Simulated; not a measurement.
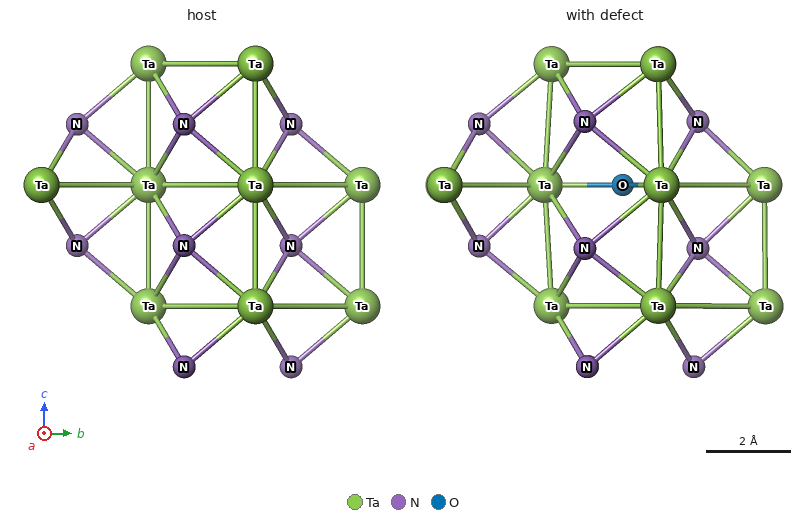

Left: perfect TaN. Right: the same region with one point defect, after relaxing the atoms in a supercell of 32 sites. The picture is a ball-and-stick view of the atoms within 4.6 Å of one point, in a slice 3.4 Å thick across the line of sight, seen along the a axis.

Computed with an electronic-structure code, DFT PBE, scalar-relativistic, plane waves, PAW. (plane-wave cutoff 420 eV; k-point mesh 5 × 5 × 5; occupations gaussian; smearing width 0.1 eV; no spin polarisation) The cell is small and the k-mesh coarse, so the numbers are rough. The axes drawn are those of the host's conventional cell.

Question: Which defect is it?

Answer: An extra oxygen atom is put between the host's atoms (an interstitial).

The charge state of the cell is 0.

Question: How does the lattice respond?

Answer: The O atom starts with 3 Ta at 1.85 Å, 3 N at 1.85 Å around its place and ends with 3 Ta at 1.86 Å. Of the host's atoms, a tantalum atom moves furthest from its site, by 0.16 Å. The O atom itself moves about 0.72 Å from where it was put, the exact value depending on how a shift of the host is counted. Relaxing the atoms from the host's sites lowers the energy by 4.80 eV. At a tolerance of 0.02 Å the relaxed supercell has space group Fmm2.

Wall-clock times, where recorded: PBE single point (32 atoms), 81 s; PBE relaxation (33 atoms), 12 min. They ran on 4 threads of Arm Neoverse V1. Launch command: `dft run input.yaml --threads 4 --pin off --max-ram 10240MiB --backend cpu --events-out ev --progress --plain --runs-dir out`. The times give a sense of scale, and aren't a controlled comparison. The machines were shared with other jobs. The program was a development build.
